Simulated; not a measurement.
Cell and atoms:

```
CELL_PARAMETERS angstrom
3.14150 0.00000 0.00000
-1.57075 2.72062 0.00000
0.00000 0.00000 48.55844
ATOMIC_POSITIONS crystal
S 0.33333 0.66667 0.17505
S 0.33333 0.66667 0.46791
Mo 0.00000 0.00000 0.50000
S 0.33333 0.66667 0.53209
S 0.33333 0.66667 0.82495
```

### Give a crystallographic description of this input.

Formula: MoS₄. The cell comprises 1 formula unit: 1 Mo, 4 S. Mo bonds to six S in a trigonal prismatic arrangement at 2.39 Å. S takes two kinds of site: 2h with no bonds drawn; 2h with three Mo in a trigonal pyramidal arrangement at 2.39 Å. Some metal-metal contacts may not be counted. The contacts within bonding distance build MoS2 layers parallel to (001); some S atoms get no bond from the drawing's distance rule.

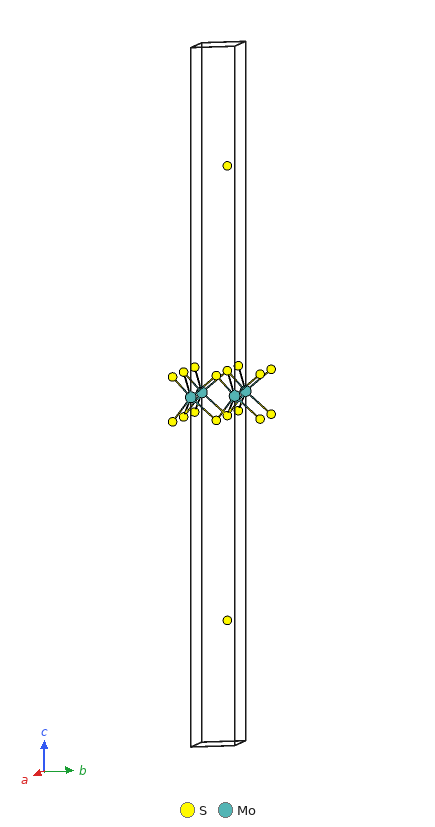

Crystal structure, ball-and-stick style, seen slightly off an axis. The simulation cell is drawn as a box. Periodic images bonded to atoms of the box are shown as well. Colours: molybdenum teal, sulfur yellow.

Provenance: a structure based on an entry of the Materials Project, from which, or from its relaxed cell, a slab was cut. The atoms were relaxed in a fixed cell with DFT PBEsol, scalar-relativistic, plane waves, PAW, but for two held in place.
